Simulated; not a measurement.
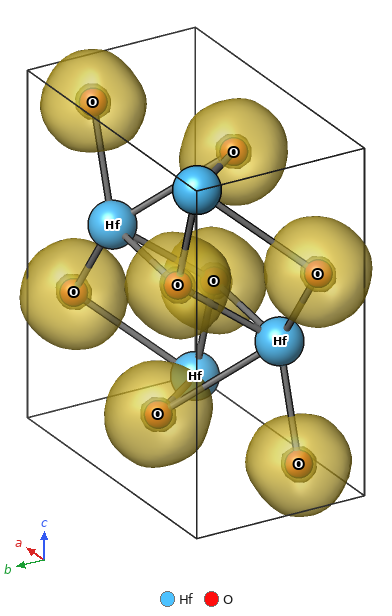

The picture shows: HfO2. Isosurface of the ELF at 0.6 (yellow), seen at an oblique angle. Core shells and regions of very low density are left out. Sticks mark near contacts.

Space group Pnma; a cell that goes back to a database of computed crystals (as listed there, or changed since), not necessarily the ambient phase.

Theory: Kohn-Sham DFT of a periodic cell, LDA, built-in PAW.

Core electrons are frozen (PAW), and the valence fields are smoothed inside the atomic spheres.

### Identify the bonds, lone pairs and shells in this picture.

The surface consists of eight regions wrapped around O (the valence shell of each), counted in one cell of 12 atoms. Any copies at cell faces, edges or corners count once. Along the contacts the grid gives the following. Hf–O (2.10 Å): the ELF peaks at about 0.85 in the valence shell of O, 0.6 Å from its nucleus, and drops to about 0.20 between the two atoms: no localised pair shows between them. Hf–O (2.16 Å): the ELF peaks at about 0.85 in the valence shell of O, 0.6 Å from its nucleus, and drops to about 0.20 between the two atoms (no shared electron pair shows on this line).

Timing: the LDA cell relaxation behind this (12 atoms in its input) took 2 min (wall time) on 4 threads of Intel Xeon at 2.7 GHz, with a peak memory of 0.83 GiB. The command was `dft run input.yaml --threads 4 --pin off --max-ram 11264MiB --backend cpu --events-out ev --progress --plain --runs-dir out`. The host was shared with other jobs. The program was a development build.
